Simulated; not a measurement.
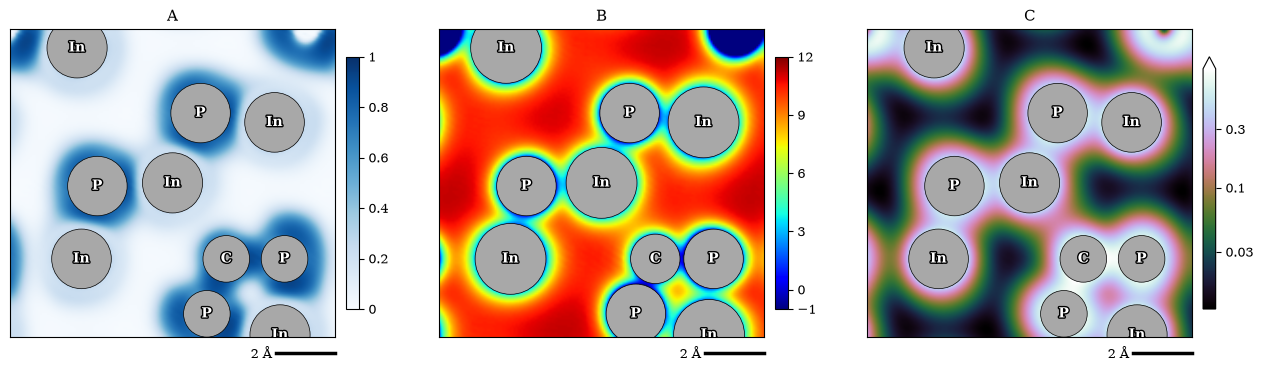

In16P16C (cell charge +3, with a compensating background) (cell with a defect): 3 fields on the (011̄) plane of the calculation cell, with unlabelled colour scales. Grey discs cover the atomic cores.

Spin-polarised.

Computed with DFT PBE, scalar-relativistic, plane waves, PAW.

```yaml
crystal:
  lattice:
    - [-5.95979, 5.95979, 5.95979]
    - [5.95979, -5.95979, 5.95979]
    - [5.95979, 5.95979, -5.95979]
  atoms:
    - { symbol: In, position: [0.50000, 0.50000, 0.02445] }
    - { symbol: In, position: [0.50000, 0.76481, 0.76481] }
    - { symbol: In, position: [0.50000, 0.02445, 0.50000] }
    - { symbol: In, position: [0.75000, 0.25000, 0.00000] }
    - { symbol: In, position: [0.50000, 0.23519, 0.23519] }
    - { symbol: In, position: [0.76481, 0.50000, 0.76481] }
    - { symbol: In, position: [0.76481, 0.76481, 0.50000] }
    - { symbol: In, position: [0.97555, 0.97555, 0.97555] }
    - { symbol: In, position: [0.75000, 0.00000, 0.25000] }
    - { symbol: In, position: [0.00000, 0.25000, 0.75000] }
    - { symbol: In, position: [0.02445, 0.50000, 0.50000] }
    - { symbol: In, position: [0.25000, 0.75000, 0.00000] }
    - { symbol: In, position: [0.00000, 0.75000, 0.25000] }
    - { symbol: In, position: [0.25000, 0.00000, 0.75000] }
    - { symbol: In, position: [0.23519, 0.23519, 0.50000] }
    - { symbol: In, position: [0.23519, 0.50000, 0.23519] }
    - { symbol: P, position: [0.24626, 0.50000, 0.99203] }
    - { symbol: P, position: [0.24577, 0.75374, 0.75374] }
    - { symbol: P, position: [0.24626, 0.99203, 0.50000] }
    - { symbol: P, position: [0.50000, 0.24626, 0.99203] }
    - { symbol: P, position: [0.30863, 0.30863, 0.30863] }
    - { symbol: P, position: [0.50000, 0.50000, 0.69137] }
    - { symbol: P, position: [0.50000, 0.69137, 0.50000] }
    - { symbol: P, position: [0.75423, 0.00797, 0.00797] }
    - { symbol: P, position: [0.50000, 0.99203, 0.24626] }
    - { symbol: P, position: [0.75374, 0.24577, 0.75374] }
    - { symbol: P, position: [0.69137, 0.50000, 0.50000] }
    - { symbol: P, position: [0.00797, 0.75423, 0.00797] }
    - { symbol: P, position: [0.75374, 0.75374, 0.24577] }
    - { symbol: P, position: [0.00797, 0.00797, 0.75423] }
    - { symbol: P, position: [0.99203, 0.24626, 0.50000] }
    - { symbol: P, position: [0.99203, 0.50000, 0.24626] }
    - { symbol: C, position: [0.50000, 0.50000, 0.50000] }
```

> Match the panels to the quantities (electron localisation function, electrostatic potential energy of an electron and valence pseudo-density).

Panel A: electron localisation function. Panel B: electrostatic potential energy of an electron (low next to the atoms, rising into the space between them). Panel C: valence pseudo-density. From the grid: P–C (1.98 Å): the density is about 0.86 e/Å³ at the midpoint; the ELF peaks at about 0.90 between the atoms. In–P (2.55 Å): the density is about 0.44 e/Å³ at the midpoint; the ELF peaks at about 0.90 in the valence shell of P, 0.9 Å from its nucleus, and is about 0.55 at the midpoint.

Timing: a run of the PBE relaxation behind this (33 atoms in its input) took 4.3 min of wall time on 4 threads of Arm Neoverse V2, with a peak memory of 2.9 GiB. The command was `dft run input.yaml --threads 4 --pin off --max-ram 6144MiB --backend cpu --events-out ev --progress --plain --runs-dir out`. The host was shared, so the time is rough. The program was a development build.
